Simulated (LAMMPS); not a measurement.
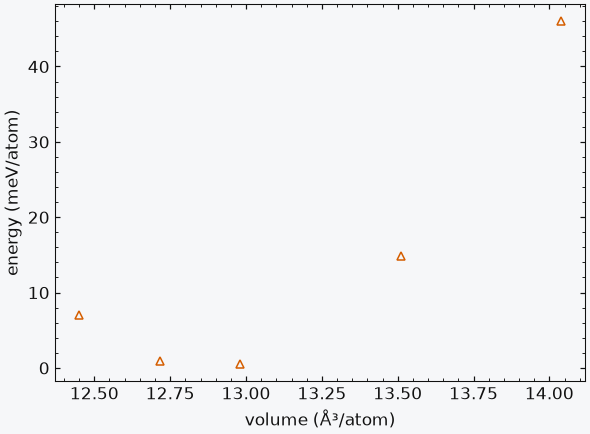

Plotted: energy against volume for V₃Si, space group Pm-3n (No. 223).

Cell as given: a = 4.732 Å, b = 4.732 Å, c = 4.732 Å, α = 90.00°, β = 90.00°, γ = 90.00°; 8 atoms.

Computed with LAMMPS 22 Jul 2025 update 4: interatomic potential or force field; energies at scaled volumes of the given cell, shape and fractions fixed unless a setting frees them, counted from the fit's minimum, third-order Birch-Murnaghan fit.

method MEAM; potentials library.meam.

The points at volume 13.24 Å³/atom and 13.77 Å³/atom are left out of the plot. What values does the calculation give there?

| volume (Å³/atom) | energy (meV/atom) |
| --- | --- |
| 13.24 | 5.37 |
| 13.77 | 28.59 |

Caveats: cross terms by mixing rule.

Time and hardware: the LAMMPS run behind this took 0.12 s of wall time on one thread of Arm Neoverse N1. Launch command: `lmp -in in.lammps -log none -nocite`. The host was shared, so the time is rough.
